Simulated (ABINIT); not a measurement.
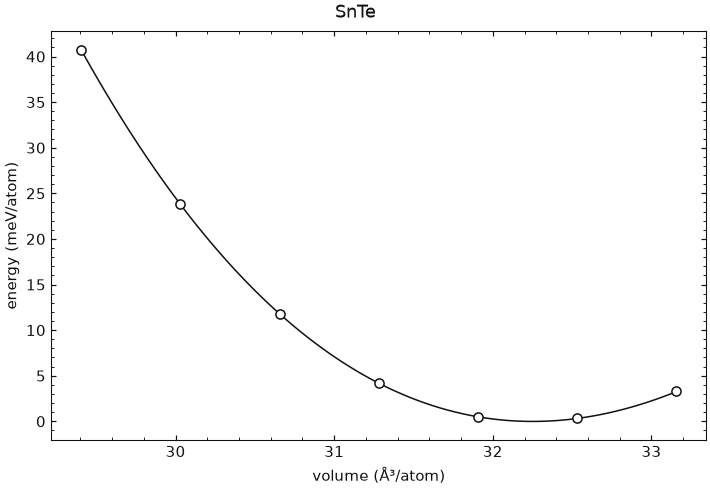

Plotted: energy against volume for SnTe, space group Fm-3m (No. 225).

Starting cell:
```xyz
2
Lattice="0.0000 3.1509 3.1509 3.1509 0.0000 3.1509 3.1509 3.1509 0.0000" Properties=species:S:1:pos:R:3 pbc="T T T"
Te    3.1509    3.1509    3.1509
Sn    0.0000    0.0000    0.0000
```

Calculation (ABINIT 10.8.3): plane-wave DFT, no spin polarisation; energies at scaled volumes of the given cell, shape and fractions fixed, counted from the fit's minimum, third-order Birch-Murnaghan fit. Level: r2SCAN.

k mesh 7×7×7; occupations Fermi–Dirac; smearing width 0.05 eV; potentials JTH PAW PBE v2.0; wave cutoff 707.5 eV; program settings ecut fine grid 1306.15 eV.

This calculation gives: equilibrium volume 32.25 Å³/atom and bulk modulus 43.4 GPa.

Now Te is replaced by Se on all its sites, which gives SnSe in the same structure. The second calculation uses k mesh 8×8×8. What happens?

The equilibrium volume falls from 32.25 to 27.20 Å³/atom (−16 %) and the bulk modulus rises from 43.4 to 52.9 GPa (+22 %).

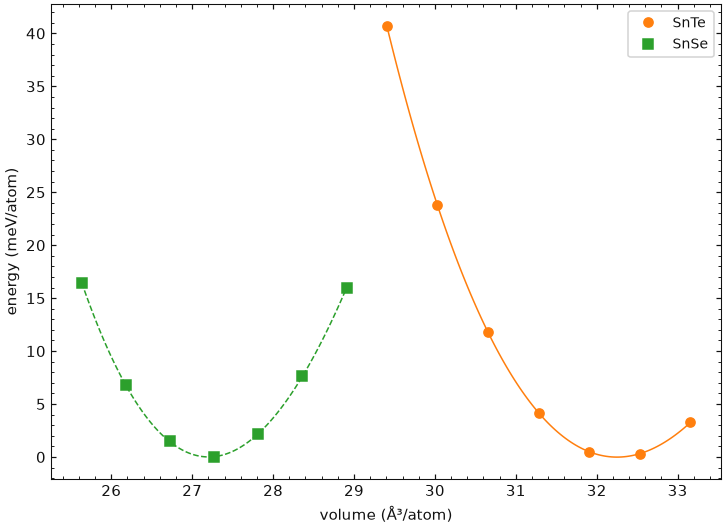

The two results together.

For both, limits of the calculation: pressures at fixed basis lie under the slope of the energies.

V0 and the bulk modulus come from third-order Birch–Murnaghan fits.

Of two timed runs behind this (r2SCAN equation of state; inputs of 2 atoms), the shorter needed 4.9 min of wall time and the longer 8 min, on one thread of AMD EPYC 9R45 (Zen 5) or Arm Neoverse V1. Launch command: `abinit run.abi > log 2>&1`. The hosts were shared, so the times are rough.
